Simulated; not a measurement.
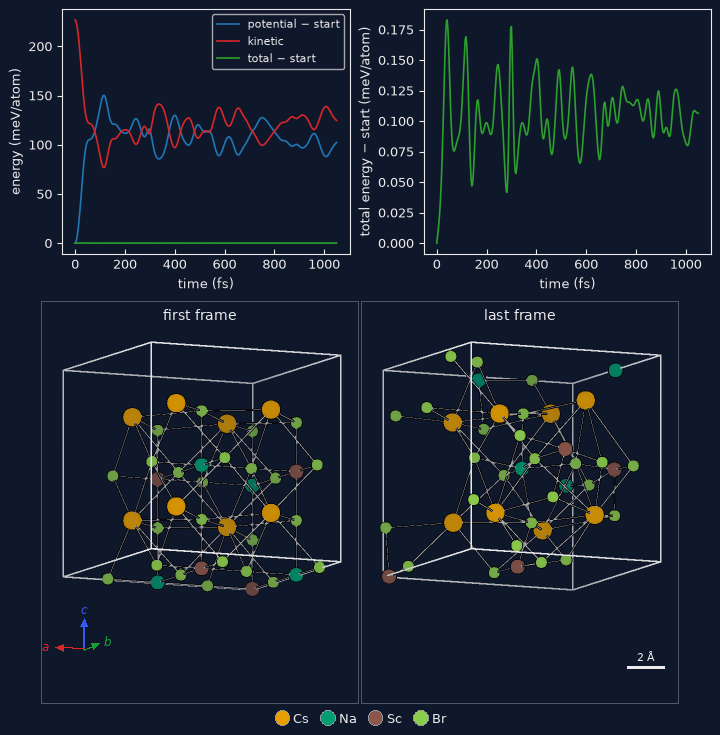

A Born-Oppenheimer molecular dynamics run of a 40-atom cell of Cs₂NaScBr₆ (set up in Fm-3m), 1.05 ps long. The picture is a ball-and-stick view of the simulation cell, seen from a free direction. Bonds to atoms that aren't drawn are left out.

Computed with an electronic-structure code, DFT PBE, scalar-relativistic, plane waves, PAW. Run with plane-wave cutoff 420 eV; k-point mesh 1 × 1 × 1; Fermi-Dirac smearing 0.05 eV; constant energy (NVE); velocities drawn for 1800 K; time step 3 fs.

Input
```yaml
crystal:
  lattice:
    - [11.387762, 0.0, 0.0]
    - [0.0, 11.387762, 0.0]
    - [0.0, 0.0, 11.387762]
  atoms:
    - { symbol: Cs, position: [0.75, 0.75, 0.75] }
    - { symbol: Cs, position: [0.25, 0.25, 0.25] }
    - { symbol: Na, position: [0.5, 0.5, 0.5] }
    - { symbol: Sc, position: [0.0, 0.0, 0.0] }
    - { symbol: Br, position: [0.23683, 0.5, 0.5] }
    - { symbol: Br, position: [0.5, 0.5, 0.23683] }
    - { symbol: Br, position: [0.76317, 0.5, 0.5] }
    - { symbol: Br, position: [0.5, 0.23683, 0.5] }
    - { symbol: Br, position: [0.5, 0.76317, 0.5] }
    - { symbol: Br, position: [0.5, 0.5, 0.76317] }
    - { symbol: Cs, position: [0.25, 0.25, 0.75] }
    - { symbol: Cs, position: [0.75, 0.75, 0.25] }
    - { symbol: Na, position: [0.0, 0.0, 0.5] }
    - { symbol: Sc, position: [0.5, 0.5, 0.0] }
    - { symbol: Br, position: [0.73683, 0.0, 0.5] }
    - { symbol: Br, position: [0.0, 0.0, 0.23683] }
    - { symbol: Br, position: [0.26317, 0.0, 0.5] }
    - { symbol: Br, position: [0.0, 0.73683, 0.5] }
    - { symbol: Br, position: [0.0, 0.26317, 0.5] }
    - { symbol: Br, position: [0.0, 0.0, 0.76317] }
    - { symbol: Cs, position: [0.25, 0.75, 0.25] }
    - { symbol: Cs, position: [0.75, 0.25, 0.75] }
    - { symbol: Na, position: [0.0, 0.5, 0.0] }
    - { symbol: Sc, position: [0.5, 0.0, 0.5] }
    - { symbol: Br, position: [0.73683, 0.5, 0.0] }
    - { symbol: Br, position: [0.0, 0.5, 0.73683] }
    - { symbol: Br, position: [0.26317, 0.5, 0.0] }
    - { symbol: Br, position: [0.0, 0.23683, 0.0] }
    - { symbol: Br, position: [0.0, 0.76317, 0.0] }
    - { symbol: Br, position: [0.0, 0.5, 0.26317] }
    - { symbol: Cs, position: [0.75, 0.25, 0.25] }
    - { symbol: Cs, position: [0.25, 0.75, 0.75] }
    - { symbol: Na, position: [0.5, 0.0, 0.0] }
    - { symbol: Sc, position: [0.0, 0.5, 0.5] }
    - { symbol: Br, position: [0.23683, 0.0, 0.0] }
    - { symbol: Br, position: [0.5, 0.0, 0.73683] }
    - { symbol: Br, position: [0.76317, 0.0, 0.0] }
    - { symbol: Br, position: [0.5, 0.73683, 0.0] }
    - { symbol: Br, position: [0.5, 0.26317, 0.0] }
    - { symbol: Br, position: [0.5, 0.0, 0.26317] }
basis:
  ecutwfc: 420.0
kpoints:
  mp_grid: { grid: [1, 1, 1] }
hamiltonian:
  xc: pbe
scf:
  occupations: { method: fermi_dirac, width: 0.05 }
  lower_state_search: "off"
md:
  timestep: 3.0
  n_steps: 350
  ensemble: nve
  temperature: 1800.0
  initial_velocities: maxwell_boltzmann
  seed: 193880
```

Launched with:
```bash
dft run input.yaml --threads 4 --pin off --max-ram 10240MiB --backend cpu --events-out ev --progress --plain --runs-dir out
```

**Check the integration.**

The total energy stays between 0 and 0.18 meV per atom of its start. A straight-line fit has a slope that amounts to +0.0075 meV per atom over 1.05 ps (under 0.1 % of the mean kinetic energy), and the ripple about it is 0.1 % of the kinetic energy's fluctuation. With a drift under 2 % and a ripple under 7 %, the integration is accurate. Over the second half the temperature averages 972 K (spread ±81 K). The potential energy in the second half lies on average 104 meV per atom above the first frame.

Cost: 16 min on 4 threads of Intel(R) Xeon(R) Platinum 8488C (Sapphire Rapids), with other jobs on the host, peak memory 1.5 GiB.
